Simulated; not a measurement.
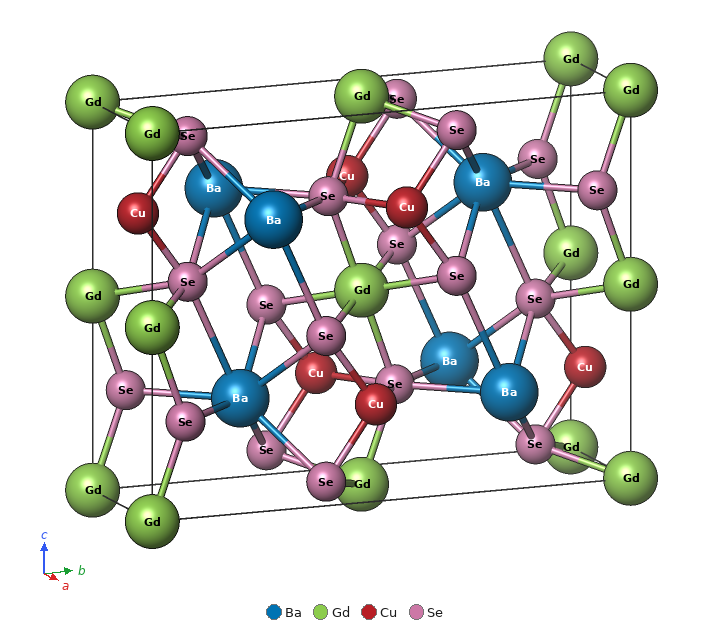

View slightly off an axis, drawn as a ball-and-stick model. Atoms at the boundary of the conventional unit cell (the box) are drawn once for each face, edge or corner they touch.

The composition is BaGdCuSe₃.

**What are the neighbours of Gd?**

Six Se in an octahedral arrangement.

**How far does the bonding extend?**

With all bonds counted the structure is a three-dimensional framework. Leaving out the bonds to Ba, what remains is GdCuSe3 layers parallel to (010).

Where the cell comes from: a measured structure from the Crystallography Open Database, scaled to 97.3 % of the listed volume. No relaxation was applied. It was run through an electronic-structure code as a DFT input.

Cost: the run behind this (12 atoms in its input) needed 3.5 min on one thread (processor not recorded). The program was a development build.
